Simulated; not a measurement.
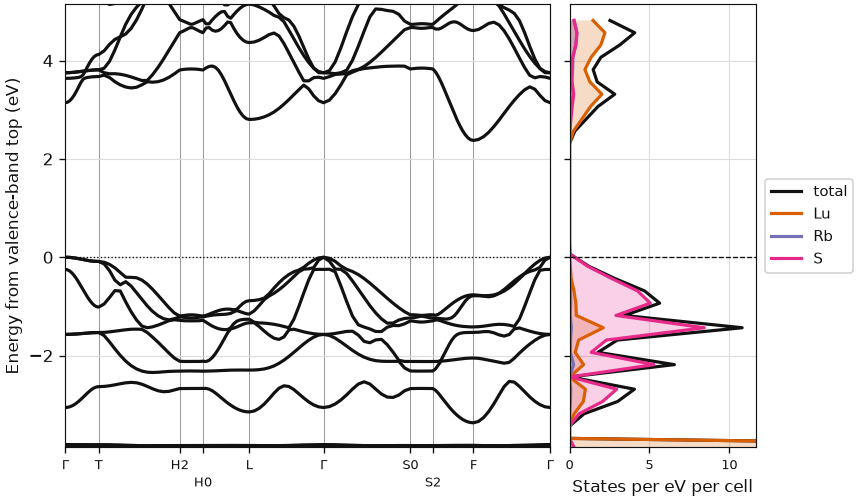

Band structure and density of states. Energies are counted from the top of the valence band. The path runs straight from each named point to the next. The partial curves are projected on Löwdin-orthogonalised atomic shells.

### What lattice type does the k path imply?

A rhombohedral lattice: the path Γ–T–H2–H0–L–Γ–S0–S2–F–Γ runs through the special points of its Brillouin zone.

Structure: RbLuS₂, space group R-3m (No. 166), 4 atoms in the cell, a database entry, rescaled.

DFT with PBE, PAW plane waves, no spin polarisation, 7×7×7 k mesh, 420 eV cutoff, Fermi-Dirac smearing of 0.1 eV.

### Metal, semiconductor or insulator, and what is the gap?

A semiconductor. The gap along this path is 2.38 eV and indirect, from the valence-band top at Γ to the conduction-band bottom at F; the smallest direct gap is 3.14 eV, at F.

### Which states form the band edges?

By projected weight, the top eV of the valence band is S almost alone; the bottom eV of the conduction band is Lu (80 %).

Spin-orbit coupling is left out, which matters for Lu.

Time and hardware: the run behind this (4 atoms in its input) took 26 s (wall time) on one thread of Intel Xeon 6975P-C (Granite Rapids). The command was `dft run input.yaml --threads 1 --pin off --max-ram 2560MiB --backend cpu --events-out ev --progress --plain --runs-dir out`. The host was shared, so the time is rough. The program was a development build.
